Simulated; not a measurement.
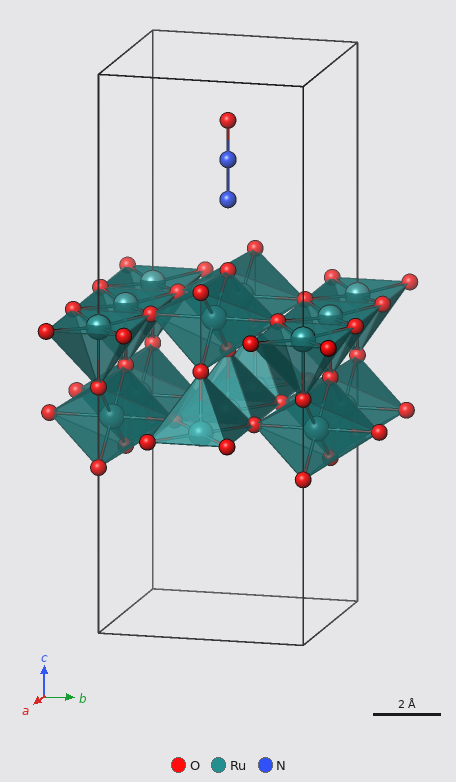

**Figure 1.** The starting structure (polyhedral view of the cell of the calculation, with the vacuum cut short, seen slightly off an axis; polyhedra are completed across the faces of the cell). An atom can appear more than once, as a periodic image.

## Geometry relaxation, with input and output: Ru8N2O17 (part 1 of 3)

Ru8N2O17 (slab, 27 atoms in the cell), computed with DFT PBE+D3(BJ), scalar-relativistic, plane waves, PAW, no spin polarisation.

The structure derives from an entry of the Crystallography Open Database. The input holds or restrains some coordinates. Forces given for the steps count only the free coordinates. It belongs to a series of runs on one base structure; here: 1 N2O a cell, inverted, over a top O site.

## The input
```yaml
crystal:
  lattice:
    - [6.2228667952, 0.0, 0.0]
    - [0.0, 6.3614125827, 0.0]
    - [0.0, 0.0, 26.0910557518]
  atoms:
    - { symbol: O, position: [0.0, 0.0, 0.3066184855] }
    - { symbol: O, position: [0.5, 0.0, 0.3066184855] }
    - { symbol: Ru, position: [0.0, 0.5, 0.3539996548] }
    - { symbol: Ru, position: [0.5, 0.5, 0.3539996548] }
    - { symbol: Ru, position: [0.25, 0.0, 0.3539996548] }
    - { symbol: Ru, position: [0.75, 0.0, 0.3539996548] }
    - { symbol: O, position: [0.25, 0.3056682043, 0.3539996548] }
    - { symbol: O, position: [0.75, 0.3056682043, 0.3539996548] }
    - { symbol: O, position: [0.25, 0.6943317957, 0.3539996548] }
    - { symbol: O, position: [0.75, 0.6943317957, 0.3539996548] }
    - { symbol: O, position: [0.0, 0.0, 0.4013808242] }
    - { symbol: O, position: [0.5, 0.0, 0.4013808242] }
    - { symbol: O, position: [0.0, 0.5, 0.4267168299] }
    - { symbol: O, position: [0.5, 0.5, 0.4267168299] }
    - { symbol: Ru, position: [0.0, 0.0, 0.4722777201] }
    - { symbol: Ru, position: [0.5, 0.0, 0.4722777201] }
    - { symbol: Ru, position: [0.25, 0.5, 0.4774252787] }
    - { symbol: Ru, position: [0.75, 0.5, 0.4774252787] }
    - { symbol: O, position: [0.25, 0.8104385363, 0.4774626828] }
    - { symbol: O, position: [0.75, 0.8104385363, 0.4774626828] }
    - { symbol: O, position: [0.25, 0.1895614637, 0.4774626828] }
    - { symbol: O, position: [0.75, 0.1895614637, 0.4774626828] }
    - { symbol: O, position: [0.0, 0.5, 0.5201815988] }
    - { symbol: O, position: [0.5, 0.5, 0.5201815988] }
    - { symbol: "N", position: [0.5, 0.5, 0.6037351361] }
    - { symbol: "N", position: [0.5, 0.5, 0.6508738955] }
    - { symbol: O, position: [0.5, 0.5, 0.6971732868] }
basis:
  ecutwfc: 420
kpoints:
  mp_grid: { grid: [3, 3, 1] }
hamiltonian:
  xc: pbe
  dispersion: d3bj
scf:
  occupations: { method: gaussian, width: 0.1 }
output:
  forces: true
  eigenvalues: true
relax:
  adjacent_minimum: "off"
  f_tol: 0.04
  max_steps: 100
  constraints: [{ sites: [0, 1, 2, 3, 4, 5, 6, 7, 8, 9, 10, 11] }]
efield:
  axis: 3
  dipole_correction: true
  ramp_width: 0.04
```

Machine: 8 threads of AMD EPYC (Zen 3), 32 GiB of memory available, shared host.

Command:
```bash
dft run input.yaml --threads 8 --pin off --max-ram 20480MiB --backend cpu --events-out ev --progress --plain --runs-dir out
```

## The program's output
```
Engine: dft, x86_64-unknown-linux-gnu
Pseudopotentials: kind: paw
Pseudopotential: O, paw, valence charge 6, recommended cutoff 420 eV (normal), O.paw
Pseudopotential: Ru, paw, valence charge 16, recommended cutoff 420 eV (normal), Ru.paw
Pseudopotential: N, paw, valence charge 5, recommended cutoff 420 eV (normal), N.paw
Functional definition: PBE
  parameter kappa = 0.804
  parameter beta = 0.06672455060314922
  exchange = pbe_x(kappa = kappa, mu = beta*pi^2/3)
  correlation = pbe_c(beta = beta)
Crystal: 27 atoms, lattice volume = 1032.846 Å³
Basis set: ecut = 420 eV, 20191 PW (Γ), exchange–correlation on 90×90×360 points (8 copies of the dense FFT grid, shifted against one another)
Bands: 147, of which v1, the nominal top of the filled ones, is band 120 counted from 1 (119 counted from 0)
Symmetry: 4 space group operations
Space group: Pmm2 (ITA 25), of the structure as read, at distance tolerance 1.0e-4 Å
k-points: 4 of 9
Non-local potential: O, projectors of the file, l = 0: 2, l = 1: 2, l = 2: 1
Non-local potential: Ru, projectors of the file, l = 0: 3, l = 1: 2, l = 2: 2, l = 3: 1
Non-local potential: N, projectors of the file, l = 0: 2, l = 1: 2, l = 2: 1
PAW form: soft (Blöchl's): semilocal exchange-correlation on the pseudo side does not see the compensation charge
PAW one-centre angular grid: O, 110 points (default); XC on 64 Gauss nodes
PAW one-centre angular grid: Ru, 590 points (default); XC on 64 Gauss nodes
PAW one-centre angular grid: N, 110 points (default); XC on 64 Gauss nodes
Initial density: superposition of atomic densities (neutral atoms: chi_scale 0, normalization atom), corrected by the library's trained network
Initial wavefunctions: pseudopotential atomic-orbital guess
Functional: x = pbe(κ = 0.804, μ = 0.2195149727645171), c = pbe(β = 0.06672455060314922)
SCF iter   1: F=—  HF=-57423.113363 eV  |F-HF|=—  |Δ(HF+E_count)|=         —  Δρ=1.01e-2  dr2=1.50e0  ethr=1.77e-3  p=0.037 e·Å  D=6.45e-3 V/Å  ΔV_dip=-0.17 eV  dr2_dipole=1.21e-2  V_vac-E_F(+/−)=5.51/5.68 eV  ⟨swp⟩=6.5  Hψ=2413  notcnv=0  defer=11
efield: sawtooth ramp at fractional position 0.9819 (placed from the atoms, in the widest stretch of the axis that holds none; the zero of the levels goes with the place), width 0.0400; the density the first Hamiltonian is built on has a dipole p = 0.037 e·Å; the dipole correction subtracts the counter field D = 6.45e-3 V/Å, which shifts the + side's vacuum level by -0.17 eV against the − side's; the planar-averaged density in the ramp window peaks in size at 8.4e-6 e/Å³
preconditioner: auto → LDOS  [metal: Δε(μ)=0.062 eV  Ē_g=9.664 eV  σ=0.100 eV  W_gap=0.34  n_scr=152 (ndim 8)  ℏωp=15.3 eV  f_vac=0.685  D(μ)=15.40/eV (n_scr^D=84)  β→1.0]
SCF iter   2: F=—  HF=-57423.113641 eV  |F-HF|=—  |Δ(HF+E_count)|=   2.78e-4  Δρ=9.00e-3  dr2=9.90e-1  ethr=6.26e-4  p=0.041 e·Å  D=7.10e-3 V/Å  ΔV_dip=-0.19 eV  dr2_dipole=1.31e-2  V_vac-E_F(+/−)=5.51/5.69 eV  ⟨swp⟩=2.0  Hψ=1079  notcnv=0  defer=60
SCF iter   3: F=—  HF=-57423.043888 eV  |F-HF|=—  |Δ(HF+E_count)|=   6.98e-2  Δρ=3.40e-3  dr2=1.65e-1  ethr=4.13e-4  p=0.103 e·Å  D=1.80e-2 V/Å  ΔV_dip=-0.47 eV  dr2_dipole=5.07e-4  V_vac-E_F(+/−)=5.24/5.71 eV  ⟨swp⟩=2.0  Hψ=890  notcnv=0  defer=60
SCF iter   4: F=—  HF=-57423.028205 eV  |F-HF|=—  |Δ(HF+E_count)|=   1.57e-2  Δρ=1.75e-3  dr2=4.72e-2  ethr=6.88e-5  p=0.059 e·Å  D=1.03e-2 V/Å  ΔV_dip=-0.27 eV  dr2_dipole=4.37e-3  V_vac-E_F(+/−)=5.44/5.71 eV  ⟨swp⟩=2.0  Hψ=959  notcnv=0  defer=30
SCF iter   5: F=—  HF=-57423.024150 eV  |F-HF|=—  |Δ(HF+E_count)|=   4.05e-3  Δρ=5.81e-4  dr2=4.51e-3  ethr=1.97e-5  p=0.077 e·Å  D=1.35e-2 V/Å  ΔV_dip=-0.35 eV  dr2_dipole=4.52e-4  V_vac-E_F(+/−)=5.36/5.72 eV  ⟨swp⟩=2.0  Hψ=802  notcnv=0  defer=30
SCF iter   6: F=—  HF=-57423.024000 eV  |F-HF|=—  |Δ(HF+E_count)|=   1.49e-4  Δρ=2.22e-4  dr2=5.90e-4  ethr=1.88e-6  p=0.083 e·Å  D=1.46e-2 V/Å  ΔV_dip=-0.38 eV  dr2_dipole=7.39e-5  V_vac-E_F(+/−)=5.34/5.72 eV  ⟨swp⟩=2.0  Hψ=851  notcnv=0  defer=30
SCF iter   7: F=—  HF=-57423.024412 eV  |F-HF|=—  |Δ(HF+E_count)|=   4.12e-4  Δρ=8.65e-5  dr2=9.39e-5  ethr=2.46e-7  p=0.087 e·Å  D=1.53e-2 V/Å  ΔV_dip=-0.40 eV  dr2_dipole=4.45e-6  V_vac-E_F(+/−)=5.32/5.72 eV  ⟨swp⟩=2.0  Hψ=810  notcnv=0  defer=30
SCF iter   8: F=-57423.024507 eV  HF=-57423.024489 eV  |F-HF|=1.88e-5  |Δ(HF+E_count)|=   7.64e-5  Δρ=3.17e-5  dr2=1.21e-5  ethr=1.67e-8  p=0.089 e·Å  D=1.55e-2 V/Å  ΔV_dip=-0.40 eV  dr2_dipole=2.14e-8  V_vac-E_F(+/−)=5.31/5.72 eV  ⟨swp⟩=14.5  Hψ=2550  notcnv=0
SCF 1 converged in 8 iterations: F = -57423.024507 eV  dr2 = 1.21e-5
  greatest PAW one-centre occupation: 0.998 electrons in one spin orbital (limit 2), on the Ru atom at site 2 (counted from 0), in its partial waves of l = 0
relax step   1: F+E_penalty+E_count = -57423.02450744 eV  Δ(F+E_penalty+E_count) = +0.000e0 eV  max|allowed force component| = 8.182e0 eV/Å  Δτ_max = 0.0000 Å  (8 SCF iters, dr2 threshold 4.00e-5 eV, accepted)
Initial density: handed on by an earlier stage of this run
Initial wavefunctions: those handed on with the density
iter 1 solved again at ethr=1.77e-4 eV; its pass at ethr=3.10e-3 eV (dr2=4.25e-1 eV) is discarded
SCF iter   1: F=—  HF=-57423.735738 eV  |F-HF|=—  |Δ(HF+E_count)|=         —  Δρ=1.09e-2  dr2=4.34e-1  ethr=1.77e-4  p=0.089 e·Å  D=1.55e-2 V/Å  ΔV_dip=-0.40 eV  dr2_dipole=5.11e-8  V_vac-E_F(+/−)=5.32/5.72 eV  ⟨swp⟩=2.0  Hψ=2023  notcnv=0  defer=19
efield: sawtooth ramp at fractional position 0.9819 (handed on by an earlier solve), width 0.0400; the density the first Hamiltonian is built on has a dipole p = 0.089 e·Å; the dipole correction subtracts the counter field D = 1.55e-2 V/Å, which shifts the + side's vacuum level by -0.40 eV against the − side's; the planar-averaged density in the ramp window peaks in size at 2.0e-6 e/Å³
preconditioner: auto → LDOS  [metal: Δε(μ)=0.052 eV  Ē_g=9.742 eV  σ=0.100 eV  W_gap=0.29  n_scr=152 (ndim 8)  ℏωp=15.3 eV  f_vac=0.685  D(μ)=18.23/eV (n_scr^D=102)  β→1.0]
SCF iter   2: F=—  HF=-57424.021705 eV  |F-HF|=—  |Δ(HF+E_count)|=   2.86e-1  Δρ=1.23e-2  dr2=2.19e0  ethr=1.77e-4  p=0.245 e·Å  D=4.29e-2 V/Å  ΔV_dip=-1.12 eV  dr2_dipole=6.03e-2  V_vac-E_F(+/−)=4.59/5.71 eV  ⟨swp⟩=3.0  Hψ=1110  notcnv=0  defer=19  recentre
SCF iter   3: F=—  HF=-57423.722159 eV  |F-HF|=—  |Δ(HF+E_count)|=   3.00e-1  Δρ=7.41e-3  dr2=5.43e-1  ethr=1.77e-4  p=0.044 e·Å  D=7.75e-3 V/Å  ΔV_dip=-0.20 eV  dr2_dipole=8.03e-3  V_vac-E_F(+/−)=5.52/5.72 eV  ⟨swp⟩=3.0  Hψ=1196  notcnv=0  defer=23
SCF iter   4: F=—  HF=-57423.643657 eV  |F-HF|=—  |Δ(HF+E_count)|=   7.85e-2  Δρ=9.83e-4  dr2=5.97e-3  ethr=1.77e-4  p=0.105 e·Å  D=1.83e-2 V/Å  ΔV_dip=-0.48 eV  dr2_dipole=3.61e-4  V_vac-E_F(+/−)=5.24/5.72 eV  ⟨swp⟩=2.8  Hψ=847  notcnv=0  defer=26
SCF iter   5: F=—  HF=-57423.643197 eV  |F-HF|=—  |Δ(HF+E_count)|=   4.59e-4  Δρ=2.34e-4  dr2=4.58e-4  ethr=2.49e-6  p=0.093 e·Å  D=1.63e-2 V/Å  ΔV_dip=-0.43 eV  dr2_dipole=2.12e-8  V_vac-E_F(+/−)=5.29/5.71 eV  ⟨swp⟩=2.0  Hψ=944  notcnv=0  defer=32
SCF iter   6: F=—  HF=-57423.643288 eV  |F-HF|=—  |Δ(HF+E_count)|=   9.01e-5  Δρ=1.10e-4  dr2=1.40e-4  ethr=1.91e-7  p=0.094 e·Å  D=1.65e-2 V/Å  ΔV_dip=-0.43 eV  dr2_dipole=1.07e-7  V_vac-E_F(+/−)=5.28/5.71 eV  ⟨swp⟩=2.0  Hψ=842  notcnv=0  defer=32
SCF iter   7: F=-57423.643327 eV  HF=-57423.643334 eV  |F-HF|=6.40e-6  |Δ(HF+E_count)|=   4.61e-5  Δρ=7.10e-5  dr2=5.71e-5  ethr=4.17e-8  p=0.095 e·Å  D=1.66e-2 V/Å  ΔV_dip=-0.43 eV  dr2_dipole=1.30e-6  V_vac-E_F(+/−)=5.28/5.71 eV  ⟨swp⟩=11.5  Hψ=2787  notcnv=0
SCF 2 converged in 7 iterations: F = -57423.643327 eV  dr2 = 5.71e-5
[... from here on the iterations of each SCF are left out, up to the last one ...]
relax step   2: F+E_penalty+E_count = -57423.64332725 eV  Δ(F+E_penalty+E_count) = -6.188e-1 eV  max|allowed force component| = 2.670e0 eV/Å  Δτ_max = 0.1945 Å  (7 SCF iters, dr2 threshold 1.00e-4 eV, accepted)
efield: sawtooth ramp at fractional position 0.9819 (handed on by an earlier solve), width 0.0400; the density the first Hamiltonian is built on has a dipole p = 0.095 e·Å; the dipole correction subtracts the counter field D = 1.66e-2 V/Å, which shifts the + side's vacuum level by -0.43 eV against the − side's; the planar-averaged density in the ramp window peaks in size at 3.0e-6 e/Å³
preconditioner: auto → LDOS  [metal: Δε(μ)=0.048 eV  Ē_g=9.768 eV  σ=0.100 eV  W_gap=0.26  n_scr=152 (ndim 8)  ℏωp=15.3 eV  f_vac=0.685  D(μ)=18.06/eV (n_scr^D=102)  β→1.0]
SCF 3 converged in 7 iterations: F = -57423.775514 eV  dr2 = 4.41e-5
relax step   3: F+E_penalty+E_count = -57423.77551396 eV  Δ(F+E_penalty+E_count) = -1.322e-1 eV  max|allowed force component| = 8.076e-1 eV/Å  Δτ_max = 0.1948 Å  (7 SCF iters, dr2 threshold 1.00e-4 eV, accepted)
efield: sawtooth ramp at fractional position 0.9819 (handed on by an earlier solve), width 0.0400; the density the first Hamiltonian is built on has a dipole p = 0.083 e·Å; the dipole correction subtracts the counter field D = 1.46e-2 V/Å, which shifts the + side's vacuum level by -0.38 eV against the − side's; the planar-averaged density in the ramp window peaks in size at 2.6e-6 e/Å³
preconditioner: auto → LDOS  [metal: Δε(μ)=0.047 eV  Ē_g=9.737 eV  σ=0.100 eV  W_gap=0.26  n_scr=152 (ndim 8)  ℏωp=15.3 eV  f_vac=0.684  D(μ)=17.67/eV (n_scr^D=98)  β→1.0]
SCF 4 converged in 7 iterations: F = -57423.823790 eV  dr2 = 1.24e-5
relax step   4: F+E_penalty+E_count = -57423.82379039 eV  Δ(F+E_penalty+E_count) = -4.828e-2 eV  max|allowed force component| = 3.229e-1 eV/Å  Δτ_max = 0.1912 Å  (7 SCF iters, dr2 threshold 5.97e-5 eV, accepted)
efield: sawtooth ramp at fractional position 0.9819 (handed on by an earlier solve), width 0.0400; the density the first Hamiltonian is built on has a dipole p = 0.079 e·Å; the dipole correction subtracts the counter field D = 1.38e-2 V/Å, which shifts the + side's vacuum level by -0.36 eV against the − side's; the planar-averaged density in the ramp window peaks in size at 2.8e-6 e/Å³
preconditioner: auto → LDOS  [metal: Δε(μ)=0.045 eV  Ē_g=9.728 eV  σ=0.100 eV  W_gap=0.25  n_scr=152 (ndim 8)  ℏωp=15.3 eV  f_vac=0.683  D(μ)=17.34/eV (n_scr^D=94)  β→1.0]
SCF 5 converged in 9 iterations: F = -57423.841369 eV  dr2 = 1.06e-7
relax step   5: F+E_penalty+E_count = -57423.84136939 eV  Δ(F+E_penalty+E_count) = -1.758e-2 eV  max|allowed force component| = 9.297e-2 eV/Å  Δτ_max = 0.1879 Å  (9 SCF iters, dr2 threshold 9.54e-6 eV, accepted)
efield: sawtooth ramp at fractional position 0.9819 (handed on by an earlier solve), width 0.0400; the density the first Hamiltonian is built on has a dipole p = 0.073 e·Å; the dipole correction subtracts the counter field D = 1.28e-2 V/Å, which shifts the + side's vacuum level by -0.33 eV against the − side's; the planar-averaged density in the ramp window peaks in size at 2.2e-6 e/Å³
preconditioner: auto → LDOS  [metal: Δε(μ)=0.048 eV  Ē_g=9.732 eV  σ=0.100 eV  W_gap=0.27  n_scr=152 (ndim 8)  ℏωp=15.3 eV  f_vac=0.683  D(μ)=17.39/eV (n_scr^D=94)  β→1.0]
SCF 6 converged in 9 iterations: F = -57423.845680 eV  dr2 = 3.50e-8
relax step   6: F+E_penalty+E_count = -57423.84568046 eV  Δ(F+E_penalty+E_count) = -4.311e-3 eV  max|allowed force component| = 8.394e-2 eV/Å  Δτ_max = 0.1167 Å  (9 SCF iters, accepted)
```

Timing: the PBE+D3(BJ) relaxation behind this (27 atoms in its input) took 2.4 min of wall time on 8 threads of AMD EPYC 7R43 (Zen 3). The machine was shared, and the program was a development build.
